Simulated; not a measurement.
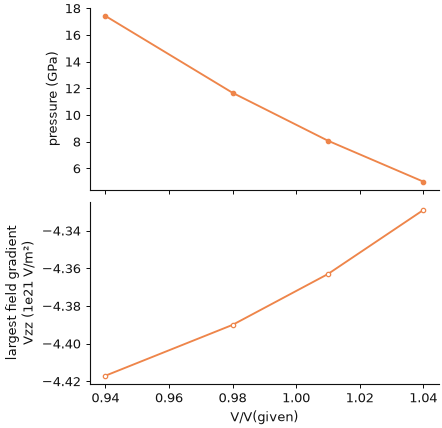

The picture above shows the pressure and largest field gradient Vzz against V/V(given) for SnS₂, space group P-3m1 (No. 164).

Starting cell:
```
CELL_PARAMETERS angstrom
3.59830 0.00000 0.00000
-1.79920 3.11620 0.00000
0.00000 0.00000 5.49400
ATOMIC_POSITIONS crystal
Sn 0.00000 0.00000 0.00000
S 0.66667 0.33333 0.26390
S 0.33333 0.66667 0.73610
```

Calculation: periodic Kohn-Sham DFT of a crystal at fixed atoms, scaled to the stated factor times the given cell; pressure positive in compression. Level: PBE.

method frozen-core PAW; relativity scalar; k mesh 10×10×6; occupations Fermi–Dirac; smearing width 0.01 eV; wave cutoff 420 eV; PAW set soft_2.

V(given) is 20.53 Å³/atom.

Question: Read off the course of the pressure.

Answer: It falls from 17.4 GPa at V/V(given) 0.94 to 5.0 GPa at 1.04.

Question: How does the largest field gradient Vzz vary with V/V(given)?

Answer: It rises from −4.417 1e21 V/m² at V/V(given) 0.94 to −4.329 1e21 V/m² at 1.04.

Keep in mind: field gradient without spin-orbit coupling on heavy atoms; the volumes run don't bracket the minimum of the energy, so any equilibrium value is extrapolated; the atomic fractions, and in a volume scan the shape, are frozen while scaling, which makes layered, chain and framework solids too stiff.

Cost: 4 timed runs behind this (inputs of 3 atoms) took 2.8 to 3.6 s of wall time each, on one thread of Intel Xeon 6975P-C (Granite Rapids). Launch command: `dft run input.yaml --threads 1 --pin off --max-ram 4096MiB --backend cpu --events-out ev --progress --plain --runs-dir out`. The hosts were shared with other jobs. The program was a development build.
